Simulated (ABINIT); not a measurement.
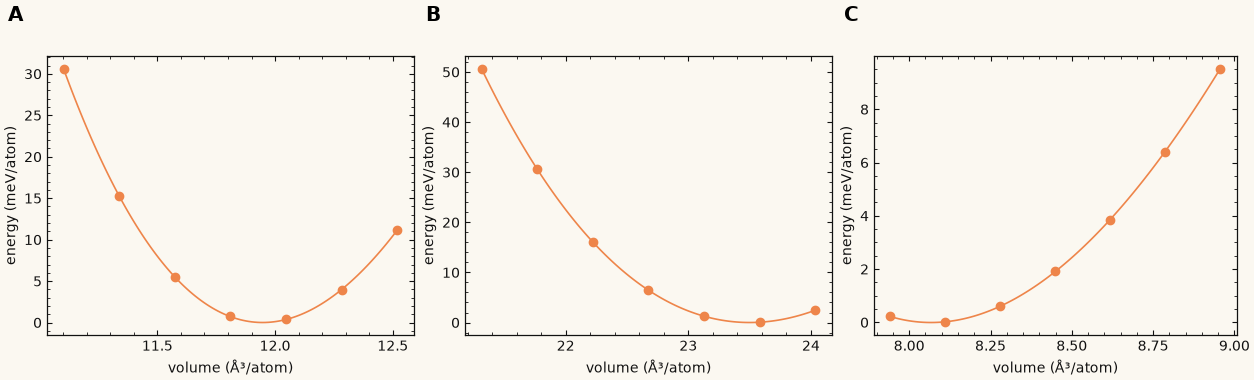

Each panel shows the energy against volume for one of these solids: AlAs, F-43m (No. 216); Cu, Fm-3m (No. 225); LiH, Fm-3m (No. 225).

Calculation (ABINIT 10.8.3): plane-wave DFT, no spin polarisation; energies at scaled volumes of the given cell, shape and fractions fixed, counted from the fit's minimum, third-order Birch-Murnaghan fit. Level: PBE.

Which panel belongs to which solid?

Answer. A is Cu (energy from 0.37 meV/atom to 30.60 meV/atom, V0 11.95 Å³/atom, B0 142 GPa); B is AlAs (energy from 0.06 meV/atom to 50.63 meV/atom, V0 23.5 Å³/atom, B0 66.9 GPa); C is LiH (energy from 0.03 meV/atom to 9.51 meV/atom, V0 8.067 Å³/atom, B0 36.2 GPa).

For AlAs, limits of the calculation: pressures at fixed basis lie under the slope of the energies.

For Cu, limits of the calculation: pressures at fixed basis lie under the slope of the energies.

For LiH, limits of the calculation: pressures at fixed basis lie under the slope of the energies.

Run times: 3 timed runs behind this (PBE equation of state) needed 41 s to 1.7 min of wall time each, on one thread of Arm Neoverse V1 or Intel Xeon Platinum 8488C (Sapphire Rapids). Launch command: `abinit run.abi > log 2>&1`. The hosts were shared with other jobs.
